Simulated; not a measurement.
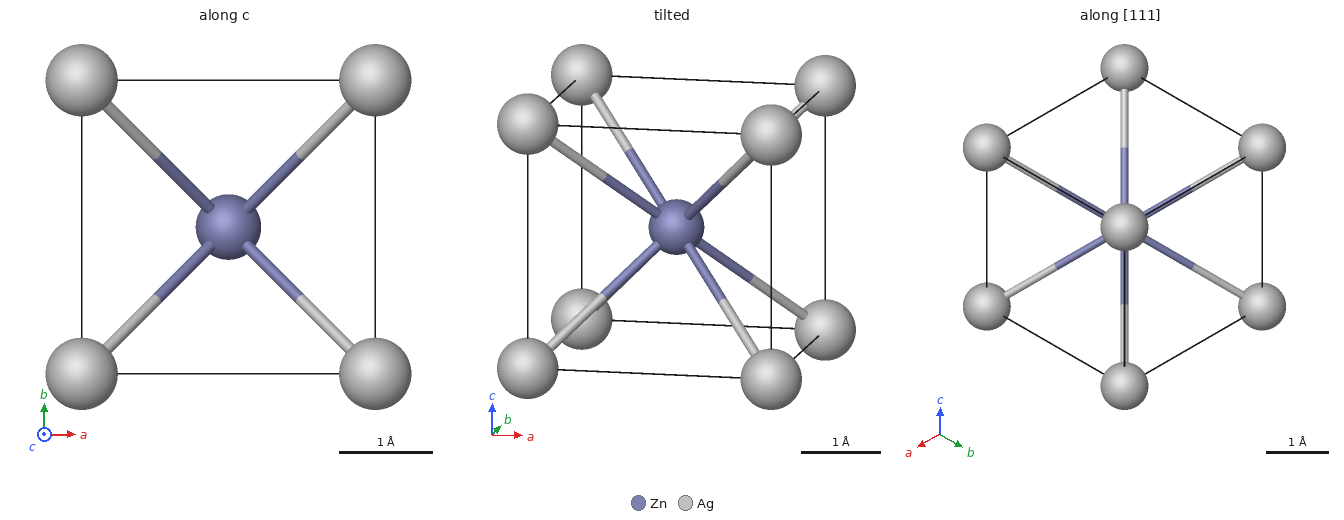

Drawn in the ball-and-stick manner and seen along the c axis, slightly off an axis and along [111]. The conventional unit cell is outlined; an atom on or near a face, edge or corner is repeated at each equivalent position.

Connected in the drawing: Ag–Zn up to 3.09 Å (cut-off distances).

**Work out the formula from the picture.**

ZnAg. The cell holds 1 Zn, 1 Ag, counting shared atoms by their share.

**Give the coordination environment of Zn.**

Each Zn has eight Ag in a cubic arrangement at about 2.8 Å. Not all metal-metal contacts are counted.

**In how many dimensions do the bonds extend?**

The bonds build a three-dimensional framework.

The structure was taken from a structure listed in the Materials Project. Atoms and cell were optimised with DFT PBE, scalar-relativistic, plane waves, PAW.

The PBE cell relaxation behind this (2 atoms in its input) took 36 s of wall time on one thread of Arm Neoverse V1, with a peak memory of 0.42 GiB. The host was shared with other jobs. The program was a development build.
